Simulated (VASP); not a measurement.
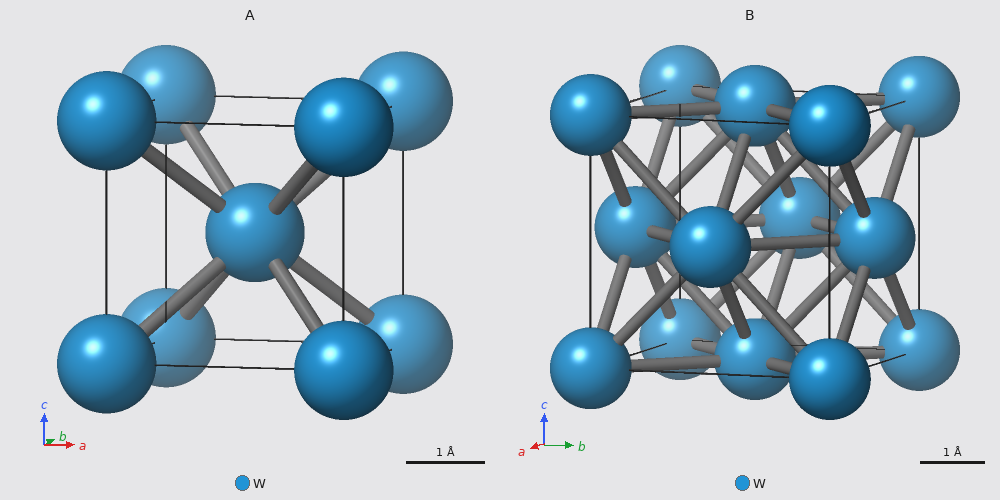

Two structures of W, each relaxed (cell and atoms) at zero pressure; conventional cells in solid outline, small ones repeated, each panel with its own scale. Alike in all runs: VASP 6.6.1; functional PBEsol; VASP's PAW PBE potentials, release 64 (W_sv); cutoff 600 eV; occupations gaussian, width 0.1 eV; no spin polarisation; no spin-orbit coupling.

### Name the structure in each panel.

A: body-centred cubic (W type), Im-3m; B: face-centred cubic (Cu type), Fm-3m.

### Rank them by energy, lowest first.

A, then B (+490 meV/atom), static energies at zero smearing.

### Collect the results in a table.

| panel | space group | E − E(lowest) (meV/atom) | volume (Å³/atom) |
| --- | --- | --- | --- |
| A | Im-3m | 0 | 15.7 |
| B | Fm-3m | 490 | 16.0 |

The starts are database entries or structure types tried for this composition, and the most stable form need not be among them.

Caveat: spin-orbit coupling is left out, which matters for W, if less for volumes and forces than for levels.

Time and hardware: of two timed runs behind this (PBEsol cell relaxation), the shorter took 31 s of wall time and the longer 59 s, on one MPI rank of Intel Xeon Platinum 8488C (Sapphire Rapids). Launch command: `mpirun -np 1 vasp_std > vasp.out`. The hosts were shared with other jobs.
